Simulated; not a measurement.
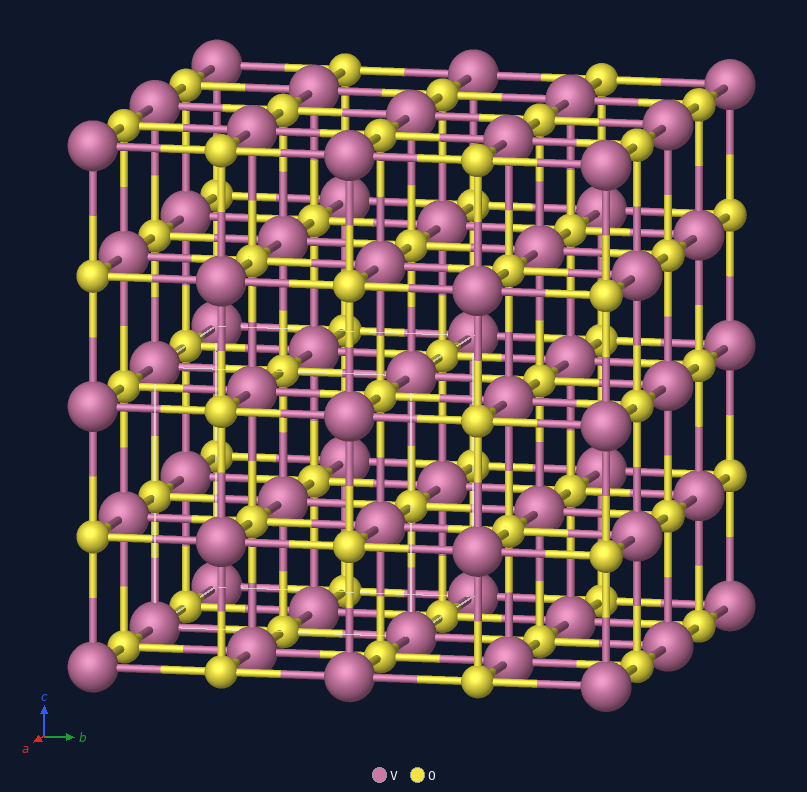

An orthographic ball-and-stick view of the structure, from a general direction. The conventional unit cell (solid box) is repeated to 2×2×2 cells.

Describe the arrangement of the atoms.

Formula: VO. The space group is Fm-3m (No. 225); the lattice is face-centred cubic. It belongs to the family called rock salt (NaCl type). Content of the cell: 4 V, 4 O (Z = 4). The neighbours of V are six O in an octahedral arrangement. About every O there are six V in an octahedral arrangement. Not all metal-metal contacts are counted. The bonds build a three-dimensional framework.

Origin of the cell: a structure as deposited in the Crystallography Open Database. A relaxation with the program, DFT PBE, scalar-relativistic, plane waves, PAW gave the geometry drawn.

A run of the PBE cell relaxation behind this (2 atoms in its input) took 1.4 s of wall time on 2 threads of Arm Neoverse V2, with a peak memory of 0.27 GiB. The host was shared, so the time is rough. The program was a development build.
